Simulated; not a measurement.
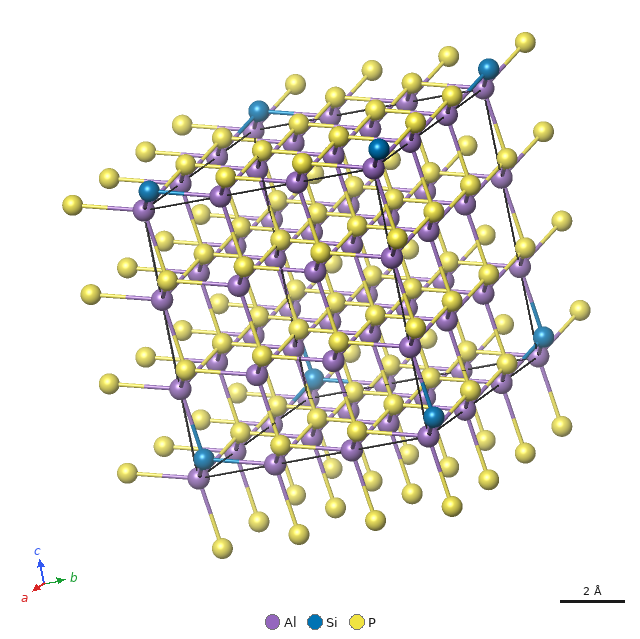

Crystal structure, ball-and-stick style, seen slightly off an axis. The parallelepiped is the simulation cell. A few atoms beyond the faces are included.

The composition is Al27SiP26.

Question: How many neighbours does Si have, and of what kind?

Answer: Four Al in a tetrahedral arrangement at about 2.4 Å.

Question: Give the coordination environment of P.

Answer: Four Al in a tetrahedral arrangement at about 2.4 Å.

Question: What extended units do the bonds make?

Answer: The bonds build a three-dimensional framework.

The starting point was a structure as deposited in the Crystallography Open Database, repeated into a supercell with a point defect put in. Earlier steps of the study may have refined or changed the cell and positions. It was run through an electronic-structure code as a DFT input.

Run time: the run behind this (54 atoms in its input) took 43 s (wall time) on one thread of Intel Xeon Platinum 8488C (Sapphire Rapids), with a peak memory of 1.7 GiB. The host was shared, so the time is rough. The program was a development build.
